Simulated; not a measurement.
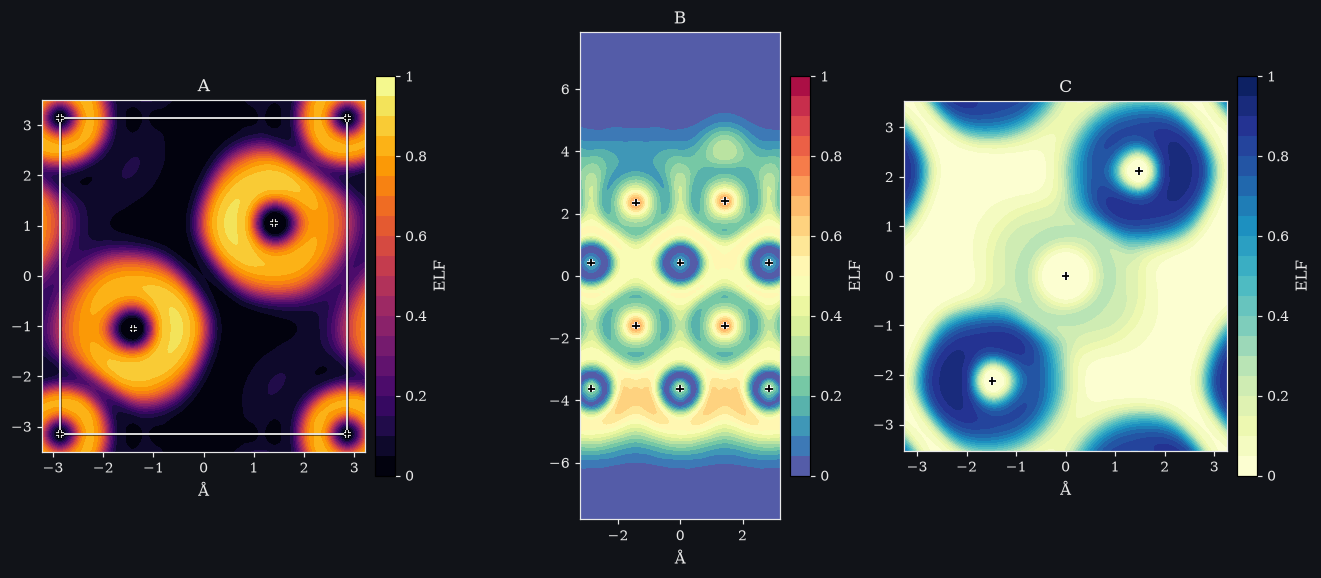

The electron localisation function of 3 systems, each on a plane through atoms (crosses mark nuclei in the plane).

The calculation used DFT PBE+D3(BJ), scalar-relativistic, plane waves, PAW.

System 1: Al₈Ni₈H (slab), the (010) plane of the calculation cell, a cut from vacuum to vacuum. Relaxed with some atoms or directions held in place (force components of up to 0.6 eV/Å remain); computed without spin polarisation.

```
CELL_PARAMETERS angstrom
5.71485 0.00000 0.00000
0.00000 4.04101 0.00000
0.00000 0.00000 25.06151
ATOMIC_POSITIONS crystal
Al 0.00000 0.50000 0.33917
Al 0.50000 0.50000 0.33917
Ni 0.25000 0.00000 0.33917
Ni 0.75000 0.00000 0.33917
Al 0.00000 0.00000 0.41979
Al 0.50000 0.00000 0.41979
Ni 0.25000 0.50000 0.41979
Ni 0.75000 0.50000 0.41979
Al 0.00076 0.48965 0.50049
Al 0.49924 0.48965 0.50049
Ni 0.25000 0.98327 0.50102
Ni 0.75000 0.99237 0.49948
Al 0.99854 0.99482 0.58456
Al 0.50146 0.99482 0.58456
Ni 0.25000 0.49036 0.57927
Ni 0.75000 0.49834 0.57742
H 0.25000 0.24909 0.62796
```

System 2: ZrS₂, the (110) plane of the conventional cell. Space group P-3m1; a cell that goes back to a database of computed crystals (as listed there, or changed since), not necessarily the ambient phase.

```
CELL_PARAMETERS angstrom
3.63511 0.00000 0.00000
-1.81755 3.14810 0.00000
0.00000 0.00000 5.72040
ATOMIC_POSITIONS crystal
Zr 0.00000 0.00000 0.00000
S 0.66667 0.33333 0.74473
S 0.33333 0.66667 0.25527
```

System 3: SnS₂, the (110) plane of the conventional cell. Space group P-3m1.

**Which map belongs to which system?**

Panel A is system 2, ZrS₂: the plane holds Zr and S. Zr–S (2.56 Å): the ELF peaks at about 0.85 in the valence shell of S, 0.8 Å from its nucleus, and is about 0.40 at the midpoint. Panel B is system 1, Al₈Ni₈H: the plane holds Al and Ni. Al–Ni (2.40 Å): the ELF is about 0.40 at the midpoint. Panel C is system 3, SnS₂: the plane holds Sn and S. Sn–S (2.58 Å): the ELF peaks at about 0.85 in the valence shell of S, 0.8 Å from its nucleus, and is about 0.55 at the midpoint.

Wall times: PBE+D3(BJ) cell relaxation (2 runs, 3 atoms), 4.6 to 9.9 s each on 1 to 2 threads; PBE+D3(BJ) relaxation (17 atoms), 7.9 min on 2 threads. They ran on various Arm Neoverse and Intel Xeon processors. Launch command of the longest: `dft run input.yaml --threads 2 --pin off --max-ram 5120MiB --backend cpu --events-out ev --progress --plain --runs-dir out`. Each time covers all that its run computed. The hosts were shared with other jobs. The program was a development build.
